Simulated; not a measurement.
Phonon calculation, with input and output: Ga2O3 (part 2 of 2)

The same run, continued: Ga2O3 (C2/m, 10 atoms in the cell); DFT PBE, scalar-relativistic, plane waves, PAW; cutoff 420 eV, 10×10×6 k-mesh, Gaussian smearing of 0.05 eV. The structure derives from an entry of the Crystallography Open Database. The run did not end well. It belongs to a series of runs on one base structure; here: zone-centre modes of this cell by finite displacements.

Geometry of the input (Å; fractional positions):
```
6.2274  -1.5418  0.0115
6.2274  1.5418  0.0115
-1.4027  0.0000  5.7077
Ga 0.0899  0.0899  0.7947
Ga 0.9101  0.9101  0.2053
Ga 0.6585  0.6585  0.3142
Ga 0.3415  0.3415  0.6858
O  0.1635  0.1635  0.1092
O  0.8365  0.8365  0.8908
O  0.1737  0.1737  0.5644
O  0.8263  0.8263  0.4356
O  0.4960  0.4960  0.2567
O  0.5040  0.5040  0.7433
```

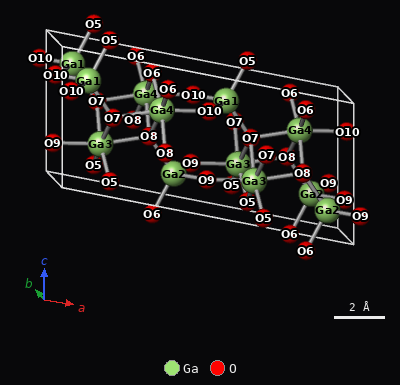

*The structure as given in the input (ball-and-stick view of the cell 2 times as large as that of the calculation, set on its symmetry axes, seen slightly off an axis; bonded neighbours outside the cell are drawn too; atoms are numbered from 1 in the order of the input).*

What the program printed, continued:
```
SCF iter   1: F=—  HF=-18540.115874 eV  |F-HF|=—  |Δ(HF+E_count)|=         —  Δρ=1.17e-3  dr2=6.87e-4  ethr=8.53e-7  ⟨swp⟩=2.0  Hψ=69558  notcnv=0  defer=1110
preconditioner: auto → Resta (q_TF=auto, 2.630 Å⁻¹)  ε∞=4.6  [insulator: Δε(μ)=2.011 eV  Ē_g=17.428 eV  σ=0.050 eV  W_gap=1.00  n_scr=34 (ndim 8)  ℏωp=33.3 eV  f_vac=0.020  D(μ)=0.00/eV (n_scr^D=0)  ε∞_Penn≈4.6]
SCF iter   2: F=—  HF=-18540.115803 eV  |F-HF|=—  |Δ(HF+E_count)|=   7.10e-5  Δρ=6.29e-4  dr2=2.14e-4  ethr=7.80e-7  ⟨swp⟩=1.8  Hψ=15730  notcnv=0  defer=1110
SCF iter   3: F=—  HF=-18540.115793 eV  |F-HF|=—  |Δ(HF+E_count)|=   1.00e-5  Δρ=2.21e-4  dr2=4.34e-5  ethr=2.43e-7  ⟨swp⟩=2.3  Hψ=26970  notcnv=0  defer=1110
SCF iter   4: F=—  HF=-18540.115904 eV  |F-HF|=—  |Δ(HF+E_count)|=   1.11e-4  Δρ=5.14e-5  dr2=1.81e-6  ethr=4.93e-8  ⟨swp⟩=2.0  Hψ=26783  notcnv=0  defer=1110
SCF iter   5: F=—  HF=-18540.115834 eV  |F-HF|=—  |Δ(HF+E_count)|=   7.00e-5  Δρ=2.38e-5  dr2=4.88e-7  ethr=2.05e-9  ⟨swp⟩=2.2  Hψ=27483  notcnv=0  defer=1110
SCF iter   6: F=—  HF=-18540.115834 eV  |F-HF|=—  |Δ(HF+E_count)|=   8.53e-8  Δρ=5.92e-6  dr2=3.53e-8  ethr=5.54e-10  ⟨swp⟩=2.0  Hψ=27915  notcnv=0  defer=1110
SCF iter   7: F=—  HF=-18540.115834 eV  |F-HF|=—  |Δ(HF+E_count)|=   2.24e-8  Δρ=1.99e-6  dr2=4.07e-9  ethr=4.01e-11  ⟨swp⟩=2.0  Hψ=26282  notcnv=0  defer=1110
SCF iter   8: F=—  HF=-18540.115834 eV  |F-HF|=—  |Δ(HF+E_count)|=   1.74e-9  Δρ=1.25e-6  dr2=1.36e-9  ethr=4.62e-12  ⟨swp⟩=2.0  Hψ=28448  notcnv=0  defer=1110
SCF iter   9: F=-18540.115834 eV  HF=-18540.115834 eV  |F-HF|=4.37e-11  |Δ(HF+E_count)|=  1.60e-10  Δρ=3.59e-7  dr2=8.77e-11  ethr=1.00e-12  ⟨swp⟩=3.0  Hψ=68932  notcnv=0
SCF 8 converged in 9 iterations: F = -18540.115834 eV  dr2 = 8.77e-11
iter 1 solved again at ethr=6.10e-9 eV; its pass at ethr=3.10e-3 eV (dr2=5.37e-6 eV) is discarded
SCF iter   1: F=—  HF=-18540.115767 eV  |F-HF|=—  |Δ(HF+E_count)|=         —  Δρ=1.61e-4  dr2=3.26e-6  ethr=6.10e-9  ⟨swp⟩=3.0  Hψ=64527  notcnv=0  defer=1298
preconditioner: auto → Resta (q_TF=auto, 2.630 Å⁻¹)  ε∞=4.6  [insulator: Δε(μ)=2.008 eV  Ē_g=17.438 eV  σ=0.050 eV  W_gap=1.00  n_scr=34 (ndim 8)  ℏωp=33.3 eV  f_vac=0.020  D(μ)=0.00/eV (n_scr^D=0)  ε∞_Penn≈4.6]
SCF iter   2: F=—  HF=-18540.115878 eV  |F-HF|=—  |Δ(HF+E_count)|=   1.11e-4  Δρ=8.13e-5  dr2=8.04e-7  ethr=3.70e-9  ⟨swp⟩=2.0  Hψ=20376  notcnv=0  defer=1298
SCF iter   3: F=—  HF=-18540.115878 eV  |F-HF|=—  |Δ(HF+E_count)|=   4.63e-7  Δρ=2.09e-5  dr2=2.00e-7  ethr=9.14e-10  ⟨swp⟩=2.0  Hψ=26746  notcnv=0  defer=1298
SCF iter   4: F=—  HF=-18540.115878 eV  |F-HF|=—  |Δ(HF+E_count)|=   1.69e-8  Δρ=2.90e-6  dr2=5.59e-9  ethr=2.27e-10  ⟨swp⟩=2.0  Hψ=26011  notcnv=0  defer=1298
SCF iter   5: F=—  HF=-18540.115878 eV  |F-HF|=—  |Δ(HF+E_count)|=   1.90e-9  Δρ=1.20e-6  dr2=1.34e-9  ethr=6.35e-12  ⟨swp⟩=2.0  Hψ=24607  notcnv=0  defer=1298
SCF iter   6: F=—  HF=-18540.115878 eV  |F-HF|=—  |Δ(HF+E_count)|=  1.16e-10  Δρ=3.58e-7  dr2=1.21e-10  ethr=1.52e-12  ⟨swp⟩=2.0  Hψ=26961  notcnv=0  defer=1298
SCF iter   7: F=-18540.115878 eV  HF=-18540.115878 eV  |F-HF|=3.64e-12  |Δ(HF+E_count)|=  6.18e-11  Δρ=1.56e-7  dr2=2.28e-11  ethr=1.00e-12  ⟨swp⟩=4.0  Hψ=54977  notcnv=0
SCF 9 converged in 7 iterations: F = -18540.115878 eV  dr2 = 2.28e-11
iter 1 solved again at ethr=1.00e-6 eV; its pass at ethr=3.10e-3 eV (dr2=8.80e-4 eV) is discarded
SCF iter   1: F=—  HF=-18540.115941 eV  |F-HF|=—  |Δ(HF+E_count)|=         —  Δρ=1.01e-3  dr2=6.91e-4  ethr=1.00e-6  ⟨swp⟩=2.0  Hψ=38739  notcnv=0  defer=567
SCF iter   2: F=—  HF=-18540.115851 eV  |F-HF|=—  |Δ(HF+E_count)|=   9.02e-5  Δρ=5.18e-4  dr2=1.68e-4  ethr=7.85e-7  ⟨swp⟩=2.0  Hψ=10640  notcnv=0  defer=567
SCF iter   3: F=—  HF=-18540.115836 eV  |F-HF|=—  |Δ(HF+E_count)|=   1.44e-5  Δρ=2.19e-4  dr2=4.78e-5  ethr=1.91e-7  ⟨swp⟩=2.0  Hψ=12104  notcnv=0  defer=567
SCF iter   4: F=—  HF=-18540.115941 eV  |F-HF|=—  |Δ(HF+E_count)|=   1.04e-4  Δρ=4.44e-5  dr2=1.35e-6  ethr=5.43e-8  ⟨swp⟩=2.0  Hψ=11366  notcnv=0  defer=567
SCF iter   5: F=—  HF=-18540.115872 eV  |F-HF|=—  |Δ(HF+E_count)|=   6.90e-5  Δρ=2.23e-5  dr2=3.99e-7  ethr=1.53e-9  ⟨swp⟩=2.0  Hψ=16067  notcnv=0  defer=567
SCF iter   6: F=—  HF=-18540.115872 eV  |F-HF|=—  |Δ(HF+E_count)|=   5.99e-8  Δρ=5.09e-6  dr2=2.27e-8  ethr=4.53e-10  ⟨swp⟩=2.0  Hψ=15953  notcnv=0  defer=567
SCF iter   7: F=—  HF=-18540.115872 eV  |F-HF|=—  |Δ(HF+E_count)|=   1.59e-8  Δρ=2.56e-6  dr2=5.62e-9  ethr=2.58e-11  ⟨swp⟩=2.0  Hψ=16126  notcnv=0  defer=567
SCF iter   8: F=—  HF=-18540.115872 eV  |F-HF|=—  |Δ(HF+E_count)|=  3.42e-10  Δρ=6.89e-7  dr2=4.66e-10  ethr=6.38e-12  ⟨swp⟩=2.0  Hψ=15563  notcnv=0  defer=567
SCF iter   9: F=-18540.115872 eV  HF=-18540.115872 eV  |F-HF|=7.28e-12  |Δ(HF+E_count)|=  1.89e-10  Δρ=3.09e-7  dr2=7.45e-11  ethr=1.00e-12  ⟨swp⟩=4.0  Hψ=31762  notcnv=0
SCF 10 converged in 9 iterations: F = -18540.115872 eV  dr2 = 7.45e-11
iter 1 solved again at ethr=4.96e-9 eV; its pass at ethr=3.10e-3 eV (dr2=4.37e-6 eV) is discarded
SCF iter   1: F=—  HF=-18540.115759 eV  |F-HF|=—  |Δ(HF+E_count)|=         —  Δρ=1.14e-4  dr2=2.01e-6  ethr=4.96e-9  ⟨swp⟩=3.0  Hψ=36537  notcnv=0  defer=687
preconditioner: auto → Resta (q_TF=auto, 2.630 Å⁻¹)  ε∞=4.6  [insulator: Δε(μ)=2.009 eV  Ē_g=17.438 eV  σ=0.050 eV  W_gap=1.00  n_scr=34 (ndim 8)  ℏωp=33.3 eV  f_vac=0.020  D(μ)=0.00/eV (n_scr^D=0)  ε∞_Penn≈4.6]
SCF iter   2: F=—  HF=-18540.115882 eV  |F-HF|=—  |Δ(HF+E_count)|=   1.23e-4  Δρ=5.75e-5  dr2=4.79e-7  ethr=2.29e-9  ⟨swp⟩=2.0  Hψ=11969  notcnv=0  defer=687
SCF iter   3: F=—  HF=-18540.115882 eV  |F-HF|=—  |Δ(HF+E_count)|=   2.25e-7  Δρ=1.69e-5  dr2=1.22e-7  ethr=5.44e-10  ⟨swp⟩=2.0  Hψ=14347  notcnv=0  defer=687
SCF iter   4: F=—  HF=-18540.115882 eV  |F-HF|=—  |Δ(HF+E_count)|=   6.85e-9  Δρ=2.16e-6  dr2=2.93e-9  ethr=1.39e-10  ⟨swp⟩=2.0  Hψ=13945  notcnv=0  defer=687
SCF iter   5: F=—  HF=-18540.115882 eV  |F-HF|=—  |Δ(HF+E_count)|=  8.77e-10  Δρ=8.99e-7  dr2=7.29e-10  ethr=3.33e-12  ⟨swp⟩=2.0  Hψ=15785  notcnv=0  defer=687
SCF iter   6: F=-18540.115882 eV  HF=-18540.115882 eV  |F-HF|=1.09e-11  |Δ(HF+E_count)|=  8.00e-11  Δρ=2.91e-7  dr2=7.10e-11  ethr=1.00e-12  ⟨swp⟩=3.0  Hψ=39442  notcnv=0
SCF 11 converged in 6 iterations: F = -18540.115882 eV  dr2 = 7.10e-11
iter 1 solved again at ethr=4.83e-7 eV; its pass at ethr=3.10e-3 eV (dr2=4.25e-4 eV) is discarded
SCF iter   1: F=—  HF=-18540.117225 eV  |F-HF|=—  |Δ(HF+E_count)|=         —  Δρ=9.79e-4  dr2=5.24e-4  ethr=4.83e-7  ⟨swp⟩=2.0  Hψ=70789  notcnv=0  defer=948
preconditioner: auto → Resta (q_TF=auto, 2.630 Å⁻¹)  ε∞=4.6  [insulator: Δε(μ)=2.012 eV  Ē_g=17.436 eV  σ=0.050 eV  W_gap=1.00  n_scr=34 (ndim 8)  ℏωp=33.3 eV  f_vac=0.020  D(μ)=0.00/eV (n_scr^D=0)  ε∞_Penn≈4.6]
SCF iter   2: F=—  HF=-18540.117172 eV  |F-HF|=—  |Δ(HF+E_count)|=   5.33e-5  Δρ=5.19e-4  dr2=1.56e-4  ethr=4.83e-7  ⟨swp⟩=2.0  Hψ=18289  notcnv=0  defer=948
SCF iter   3: F=—  HF=-18540.117164 eV  |F-HF|=—  |Δ(HF+E_count)|=   7.71e-6  Δρ=2.36e-4  dr2=5.14e-5  ethr=1.77e-7  ⟨swp⟩=2.0  Hψ=25568  notcnv=0  defer=948
SCF iter   4: F=—  HF=-18540.117265 eV  |F-HF|=—  |Δ(HF+E_count)|=   1.00e-4  Δρ=4.35e-5  dr2=1.23e-6  ethr=5.85e-8  ⟨swp⟩=2.0  Hψ=24561  notcnv=0  defer=948
SCF iter   5: F=—  HF=-18540.117195 eV  |F-HF|=—  |Δ(HF+E_count)|=   7.02e-5  Δρ=2.04e-5  dr2=3.35e-7  ethr=1.40e-9  ⟨swp⟩=2.0  Hψ=28318  notcnv=0  defer=948
SCF iter   6: F=—  HF=-18540.117194 eV  |F-HF|=—  |Δ(HF+E_count)|=   3.73e-8  Δρ=5.04e-6  dr2=2.35e-8  ethr=3.80e-10  ⟨swp⟩=2.0  Hψ=27548  notcnv=0  defer=948
SCF iter   7: F=—  HF=-18540.117195 eV  |F-HF|=—  |Δ(HF+E_count)|=   1.77e-8  Δρ=2.92e-6  dr2=7.19e-9  ethr=2.67e-11  ⟨swp⟩=2.0  Hψ=28325  notcnv=0  defer=948
SCF iter   8: F=—  HF=-18540.117195 eV  |F-HF|=—  |Δ(HF+E_count)|=  3.20e-10  Δρ=6.45e-7  dr2=4.61e-10  ethr=8.17e-12  ⟨swp⟩=2.0  Hψ=27255  notcnv=0  defer=948
SCF iter   9: F=-18540.117195 eV  HF=-18540.117195 eV  |F-HF|=2.55e-11  |Δ(HF+E_count)|=  3.64e-10  Δρ=3.37e-7  dr2=9.80e-11  ethr=1.00e-12  ⟨swp⟩=4.0  Hψ=56312  notcnv=0
SCF 12 converged in 9 iterations: F = -18540.117195 eV  dr2 = 9.80e-11
iter 1 solved again at ethr=5.78e-9 eV; its pass at ethr=3.10e-3 eV (dr2=5.08e-6 eV) is discarded
SCF iter   1: F=—  HF=-18540.117025 eV  |F-HF|=—  |Δ(HF+E_count)|=         —  Δρ=1.14e-4  dr2=2.26e-6  ethr=5.78e-9  ⟨swp⟩=3.0  Hψ=64197  notcnv=0  defer=1257
preconditioner: auto → Resta (q_TF=auto, 2.630 Å⁻¹)  ε∞=4.6  [insulator: Δε(μ)=2.009 eV  Ē_g=17.429 eV  σ=0.050 eV  W_gap=1.00  n_scr=34 (ndim 8)  ℏωp=33.3 eV  f_vac=0.020  D(μ)=0.00/eV (n_scr^D=0)  ε∞_Penn≈4.6]
SCF iter   2: F=—  HF=-18540.117146 eV  |F-HF|=—  |Δ(HF+E_count)|=   1.22e-4  Δρ=5.68e-5  dr2=5.64e-7  ethr=2.57e-9  ⟨swp⟩=2.0  Hψ=21355  notcnv=0  defer=1257
SCF iter   3: F=—  HF=-18540.117147 eV  |F-HF|=—  |Δ(HF+E_count)|=   1.82e-7  Δρ=1.93e-5  dr2=1.21e-7  ethr=6.41e-10  ⟨swp⟩=2.0  Hψ=20486  notcnv=0  defer=1257
SCF iter   4: F=—  HF=-18540.117147 eV  |F-HF|=—  |Δ(HF+E_count)|=   3.71e-9  Δρ=2.19e-6  dr2=3.10e-9  ethr=1.38e-10  ⟨swp⟩=2.0  Hψ=24053  notcnv=0  defer=1257
SCF iter   5: F=—  HF=-18540.117147 eV  |F-HF|=—  |Δ(HF+E_count)|=   1.16e-9  Δρ=9.36e-7  dr2=8.45e-10  ethr=3.52e-12  ⟨swp⟩=2.0  Hψ=28064  notcnv=0  defer=1257
SCF iter   6: F=-18540.117147 eV  HF=-18540.117147 eV  |F-HF|=0.00e0  |Δ(HF+E_count)|=  2.91e-11  Δρ=3.08e-7  dr2=9.50e-11  ethr=1.00e-12  ⟨swp⟩=3.0  Hψ=68587  notcnv=0
SCF 13 converged in 6 iterations: F = -18540.117147 eV  dr2 = 9.50e-11
iter 1 solved again at ethr=4.75e-6 eV; its pass at ethr=3.10e-3 eV (dr2=4.18e-3 eV) is discarded
SCF iter   1: F=—  HF=-18540.117394 eV  |F-HF|=—  |Δ(HF+E_count)|=         —  Δρ=3.21e-3  dr2=3.94e-3  ethr=4.75e-6  ⟨swp⟩=2.0  Hψ=39507  notcnv=0  defer=398
preconditioner: auto → Resta (q_TF=auto, 2.630 Å⁻¹)  ε∞=4.6  [insulator: Δε(μ)=2.016 eV  Ē_g=17.432 eV  σ=0.050 eV  W_gap=1.00  n_scr=34 (ndim 8)  ℏωp=33.3 eV  f_vac=0.020  D(μ)=0.00/eV (n_scr^D=0)  ε∞_Penn≈4.6]
SCF iter   2: F=—  HF=-18540.116236 eV  |F-HF|=—  |Δ(HF+E_count)|=   1.16e-3  Δρ=1.51e-3  dr2=8.58e-4  ethr=4.48e-6  ⟨swp⟩=2.3  Hψ=11512  notcnv=0  defer=398
SCF iter   3: F=—  HF=-18540.116109 eV  |F-HF|=—  |Δ(HF+E_count)|=   1.27e-4  Δρ=2.31e-4  dr2=4.71e-5  ethr=9.75e-7  ⟨swp⟩=2.0  Hψ=13705  notcnv=0  defer=398
SCF iter   4: F=—  HF=-18540.116233 eV  |F-HF|=—  |Δ(HF+E_count)|=   1.24e-4  Δρ=9.08e-5  dr2=1.47e-5  ethr=5.35e-8  ⟨swp⟩=2.0  Hψ=16072  notcnv=0  defer=398
SCF iter   5: F=—  HF=-18540.116232 eV  |F-HF|=—  |Δ(HF+E_count)|=   6.89e-7  Δρ=3.48e-5  dr2=2.51e-6  ethr=1.67e-8  ⟨swp⟩=2.6  Hψ=13346  notcnv=0  defer=398
SCF iter   6: F=—  HF=-18540.116164 eV  |F-HF|=—  |Δ(HF+E_count)|=   6.84e-5  Δρ=2.06e-5  dr2=4.00e-7  ethr=2.85e-9  ⟨swp⟩=2.6  Hψ=15109  notcnv=0  defer=398
SCF iter   7: F=—  HF=-18540.116164 eV  |F-HF|=—  |Δ(HF+E_count)|=   1.02e-7  Δρ=3.88e-6  dr2=2.04e-8  ethr=4.54e-10  ⟨swp⟩=2.0  Hψ=15677  notcnv=0  defer=398
SCF iter   8: F=—  HF=-18540.116164 eV  |F-HF|=—  |Δ(HF+E_count)|=   4.13e-9  Δρ=1.83e-6  dr2=3.13e-9  ethr=2.31e-11  ⟨swp⟩=2.3  Hψ=16097  notcnv=0  defer=398
SCF iter   9: F=—  HF=-18540.116164 eV  |F-HF|=—  |Δ(HF+E_count)|=  1.60e-10  Δρ=6.90e-7  dr2=4.23e-10  ethr=3.56e-12  ⟨swp⟩=2.0  Hψ=15957  notcnv=0  defer=398
SCF iter  10: F=-18540.116164 eV  HF=-18540.116164 eV  |F-HF|=0.00e0  |Δ(HF+E_count)|=  5.82e-11  Δρ=2.15e-7  dr2=3.78e-11  ethr=1.00e-12  ⟨swp⟩=4.0  Hψ=31427  notcnv=0
SCF 14 converged in 10 iterations: F = -18540.116164 eV  dr2 = 3.78e-11
iter 1 solved again at ethr=3.57e-8 eV; its pass at ethr=3.10e-3 eV (dr2=3.14e-5 eV) is discarded
SCF iter   1: F=—  HF=-18540.116132 eV  |F-HF|=—  |Δ(HF+E_count)|=         —  Δρ=3.27e-4  dr2=2.62e-5  ethr=3.57e-8  ⟨swp⟩=2.1  Hψ=33034  notcnv=0  defer=677
preconditioner: auto → Resta (q_TF=auto, 2.630 Å⁻¹)  ε∞=4.6  [insulator: Δε(μ)=2.003 eV  Ē_g=17.433 eV  σ=0.050 eV  W_gap=1.00  n_scr=34 (ndim 8)  ℏωp=33.3 eV  f_vac=0.020  D(μ)=0.00/eV (n_scr^D=0)  ε∞_Penn≈4.6]
SCF iter   2: F=—  HF=-18540.116253 eV  |F-HF|=—  |Δ(HF+E_count)|=   1.22e-4  Δρ=1.48e-4  dr2=4.53e-6  ethr=2.97e-8  ⟨swp⟩=2.0  Hψ=11671  notcnv=0  defer=677
SCF iter   3: F=—  HF=-18540.116185 eV  |F-HF|=—  |Δ(HF+E_count)|=   6.82e-5  Δρ=4.07e-5  dr2=5.71e-7  ethr=5.15e-9  ⟨swp⟩=2.0  Hψ=12470  notcnv=0  defer=677
SCF iter   4: F=—  HF=-18540.116185 eV  |F-HF|=—  |Δ(HF+E_count)|=   7.61e-9  Δρ=6.05e-6  dr2=1.81e-8  ethr=6.48e-10  ⟨swp⟩=2.0  Hψ=15052  notcnv=0  defer=677
SCF iter   5: F=—  HF=-18540.116185 eV  |F-HF|=—  |Δ(HF+E_count)|=   5.16e-8  Δρ=4.00e-6  dr2=1.23e-8  ethr=2.06e-11  ⟨swp⟩=2.0  Hψ=16109  notcnv=0  defer=677
SCF iter   6: F=—  HF=-18540.116185 eV  |F-HF|=—  |Δ(HF+E_count)|=   3.52e-9  Δρ=6.94e-7  dr2=2.54e-10  ethr=1.39e-11  ⟨swp⟩=2.0  Hψ=15402  notcnv=0  defer=677
SCF iter   7: F=-18540.116185 eV  HF=-18540.116185 eV  |F-HF|=2.55e-11  |Δ(HF+E_count)|=  1.46e-10  Δρ=2.61e-7  dr2=4.77e-11  ethr=1.00e-12  ⟨swp⟩=4.0  Hψ=32170  notcnv=0
SCF 15 converged in 7 iterations: F = -18540.116185 eV  dr2 = 4.77e-11
iter 1 solved again at ethr=4.18e-6 eV; its pass at ethr=3.10e-3 eV (dr2=3.68e-3 eV) is discarded
SCF iter   1: F=—  HF=-18540.117722 eV  |F-HF|=—  |Δ(HF+E_count)|=         —  Δρ=3.15e-3  dr2=3.52e-3  ethr=4.18e-6  ⟨swp⟩=2.0  Hψ=69655  notcnv=0  defer=747
preconditioner: auto → Resta (q_TF=auto, 2.630 Å⁻¹)  ε∞=4.6  [insulator: Δε(μ)=2.025 eV  Ē_g=17.432 eV  σ=0.050 eV  W_gap=1.00  n_scr=34 (ndim 8)  ℏωp=33.3 eV  f_vac=0.020  D(μ)=0.00/eV (n_scr^D=0)  ε∞_Penn≈4.6]
SCF iter   2: F=—  HF=-18540.116680 eV  |F-HF|=—  |Δ(HF+E_count)|=   1.04e-3  Δρ=1.51e-3  dr2=8.03e-4  ethr=4.00e-6  ⟨swp⟩=2.0  Hψ=17925  notcnv=0  defer=747
SCF iter   3: F=—  HF=-18540.116569 eV  |F-HF|=—  |Δ(HF+E_count)|=   1.11e-4  Δρ=1.31e-4  dr2=2.47e-5  ethr=9.12e-7  ⟨swp⟩=2.0  Hψ=24253  notcnv=0  defer=747
SCF iter   4: F=—  HF=-18540.116702 eV  |F-HF|=—  |Δ(HF+E_count)|=   1.33e-4  Δρ=1.56e-4  dr2=2.32e-5  ethr=2.81e-8  ⟨swp⟩=2.0  Hψ=28448  notcnv=0  defer=747
SCF iter   5: F=—  HF=-18540.116698 eV  |F-HF|=—  |Δ(HF+E_count)|=   4.45e-6  Δρ=2.60e-5  dr2=9.64e-7  ethr=2.64e-8  ⟨swp⟩=2.0  Hψ=25629  notcnv=0  defer=747
SCF iter   6: F=—  HF=-18540.116627 eV  |F-HF|=—  |Δ(HF+E_count)|=   7.06e-5  Δρ=1.61e-5  dr2=2.38e-7  ethr=1.10e-9  ⟨swp⟩=2.0  Hψ=26345  notcnv=0  defer=747
SCF iter   7: F=—  HF=-18540.116627 eV  |F-HF|=—  |Δ(HF+E_count)|=   4.11e-8  Δρ=4.40e-6  dr2=1.85e-8  ethr=2.71e-10  ⟨swp⟩=2.0  Hψ=27847  notcnv=0  defer=747
SCF iter   8: F=—  HF=-18540.116627 eV  |F-HF|=—  |Δ(HF+E_count)|=   2.30e-9  Δρ=1.52e-6  dr2=2.21e-9  ethr=2.11e-11  ⟨swp⟩=2.0  Hψ=26861  notcnv=0  defer=747
SCF iter   9: F=—  HF=-18540.116627 eV  |F-HF|=—  |Δ(HF+E_count)|=  3.38e-10  Δρ=6.34e-7  dr2=3.95e-10  ethr=2.51e-12  ⟨swp⟩=2.0  Hψ=28000  notcnv=0  defer=747
SCF iter  10: F=-18540.116627 eV  HF=-18540.116627 eV  |F-HF|=1.09e-11  |Δ(HF+E_count)|=  2.11e-10  Δρ=1.93e-7  dr2=3.84e-11  ethr=1.00e-12  ⟨swp⟩=4.0  Hψ=56164  notcnv=0
SCF 16 converged in 10 iterations: F = -18540.116627 eV  dr2 = 3.84e-11
iter 1 solved again at ethr=3.46e-8 eV; its pass at ethr=3.10e-3 eV (dr2=3.05e-5 eV) is discarded
SCF iter   1: F=—  HF=-18540.116555 eV  |F-HF|=—  |Δ(HF+E_count)|=         —  Δρ=3.26e-4  dr2=2.56e-5  ethr=3.46e-8  ⟨swp⟩=2.1  Hψ=57971  notcnv=0  defer=1245
preconditioner: auto → Resta (q_TF=auto, 2.630 Å⁻¹)  ε∞=4.6  [insulator: Δε(μ)=1.995 eV  Ē_g=17.433 eV  σ=0.050 eV  W_gap=1.00  n_scr=34 (ndim 8)  ℏωp=33.3 eV  f_vac=0.020  D(μ)=0.00/eV (n_scr^D=0)  ε∞_Penn≈4.6]
SCF iter   2: F=—  HF=-18540.116673 eV  |F-HF|=—  |Δ(HF+E_count)|=   1.18e-4  Δρ=1.48e-4  dr2=4.51e-6  ethr=2.91e-8  ⟨swp⟩=2.0  Hψ=20335  notcnv=0  defer=1245
SCF iter   3: F=—  HF=-18540.116606 eV  |F-HF|=—  |Δ(HF+E_count)|=   6.78e-5  Δρ=4.14e-5  dr2=6.20e-7  ethr=5.12e-9  ⟨swp⟩=2.0  Hψ=22298  notcnv=0  defer=1245
SCF iter   4: F=—  HF=-18540.116606 eV  |F-HF|=—  |Δ(HF+E_count)|=   3.05e-8  Δρ=5.90e-6  dr2=1.64e-8  ethr=7.05e-10  ⟨swp⟩=2.0  Hψ=26618  notcnv=0  defer=1245
Step cancelled. What follows is not a result of the run: it is the report of the last solve that finished, which converged after 10 SCF iterations.
Free energy (F): -18540.116627 eV
Harris-Foulkes:  -18540.116627 eV  (|F-HF|=1.09e-11)
Internal energy: -18540.116627 eV  (E = F + TS)
E sigma→0 (E₀):  -18540.116627 eV
Fermi energy:    8.557673 eV
--- Per-component energies (eV) ---
  E_band       = -146.352535
  E_kinetic    = 1514.184911
  E_local      = -9269.858691  (includes V_loc(G=0)·N_el)
  E_nonlocal   = 2020.188518
  E_hartree    = 4150.085787
  E_xc         = -710.605542
  E_vxc        = -787.674400  (∫ρ·V_xc dr)
  E_paw        = -8942.014037  (= ΣΔE_a)
  E_vpaw       = -1923.378672  (= ΣTr[D̂ρ^β])
  E_aug_tail   = 0.014308  (compensation charges beyond the density's cutoff)
  E_ewald      = -7302.111880
  E_smearing   = -0.000000  (= −TS)
  E_closure    = 0.000000  (closes the sum)
  Σ components = -18540.116627   (vs F -18540.116627, Δ=0.00e0)
--- Forces (eV/Å), atoms counted from 1 ---
  atom   1  Ga     0.00821843     0.00014836    -0.00879759
  atom   2  Ga    -0.02664771    -0.00086468     0.09946155
  atom   3  Ga     0.04829625     0.00450126     0.02886543
  atom   4  Ga    -0.00459032    -0.13323141    -0.22503774
  atom   5  O     -0.00166594    -0.00049180    -0.01739423
  atom   6  O     -0.01696353     0.10039373     0.07353685
  atom   7  O     -0.00040301     0.00732236     0.03473199
  atom   8  O     -0.00172986     0.01481043     0.02054933
  atom   9  O      0.00085584    -0.00137695    -0.01894198
  atom  10  O     -0.00537055     0.00878937     0.01302621
  max |Σ_I F_I| component: 6.70e-7 eV/Å
End of that report.
Error: SIGTERM received: cancelled by the caller after 4 completed SCF iterations
```

Timing: the PBE phonon run behind this was stopped at its time limit after 9.2 min of wall time on 2 threads of Intel Xeon Platinum 8488C (Sapphire Rapids), with a peak memory of 1.7 GiB. Launch command: `dft run input.yaml --threads 2 --pin off --max-ram 5120MiB --backend cpu --events-out ev --progress --plain --runs-dir out`. The host was shared, so the time is rough. The program was a development build.
